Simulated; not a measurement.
Al2Cu

```xyz
3
Lattice="4.1212 0.0000 0.0000 0.0000 4.1212 0.0000 0.0000 0.0000 2.8851" Properties=species:S:1:pos:R:3 pbc="T T T"
Al    2.0606    0.0000    1.4426
Al    0.0000    2.0606    1.4426
Cu    0.0000    0.0000    0.0000
```

Space group P4/mmm; a cell that goes back to a database of computed crystals (as listed there, or changed since), not necessarily the ambient phase; computed without spin polarisation.

Computed with an electronic-structure code, DFT PBE, scalar-relativistic, plane waves, PAW.

The density is the valence pseudo-density of a PAW calculation; it isn't the true density close to the nuclei.

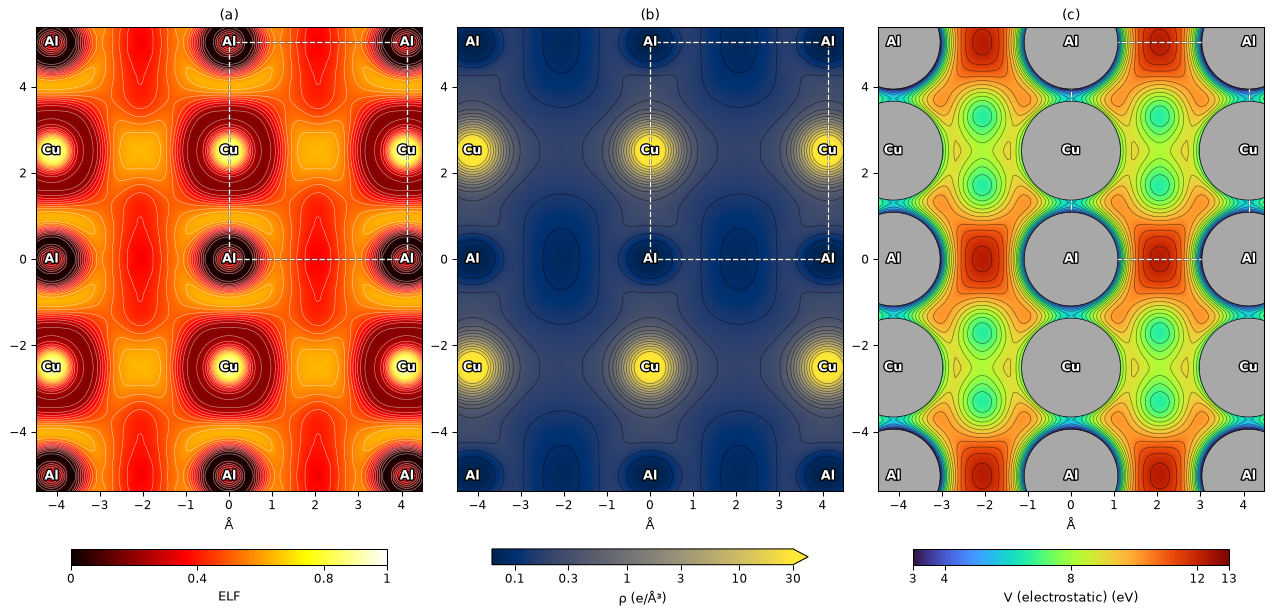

Figure 1. (a) ELF; (b) valence pseudo-density; (c) electrostatic potential (local pseudopotential plus Hartree) felt by an electron on the (101) plane of the conventional cell. Grey discs cover the atomic cores in the potential map.

### What does the map show?

The section cuts through Al and Cu sites. Al–Cu (2.52 Å): ρ at the midpoint is about 0.3 e/Å³; the ELF peaks at about 0.65 between the atoms. Between the atoms the lowest density in this plane is 0.08 e/Å³. The features right at Cu lie inside the PAW spheres, where the map follows smoothed inner orbitals and isn't to be read closely. Outside the cores the potential energy rises away from the atoms and is highest about 2.0 Å from the nearest atoms; its zero is arbitrary.

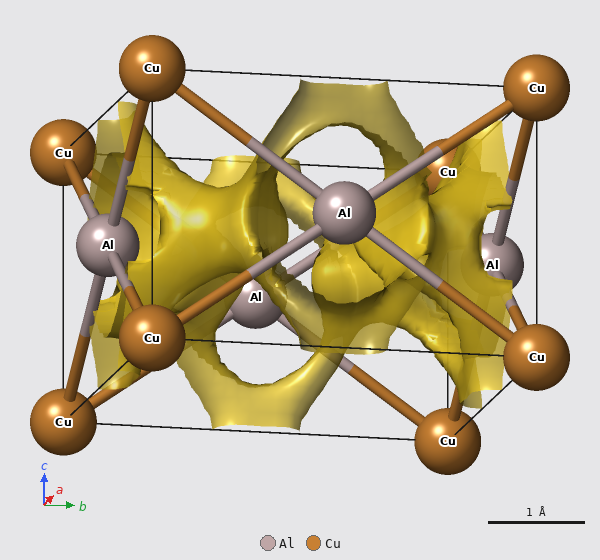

Figure 2. Isosurface of the electron localisation function at 0.6 (yellow), seen at an oblique angle. Core shells and regions of very low density are left out. Sticks mark near contacts.

### What do the ELF domains correspond to?

At this value the surface marks out one network that runs through the whole crystal, counted in one cell of 3 atoms. Any copies at cell faces, edges or corners count once.

### Does the calculation make it a metal, or give it a gap?

It is gapless in this calculation (a metal or semimetal).

Time and hardware: the PBE cell relaxation behind this (3 atoms in its input) needed 27 s (wall time) on one thread of Intel Xeon Platinum 8488C (Sapphire Rapids), with a peak memory of 0.52 GiB. Command: `dft run input.yaml --threads 1 --pin off --max-ram 2560MiB --backend cpu --events-out ev --progress --plain --runs-dir out`. The host was shared, and the program was a development build.
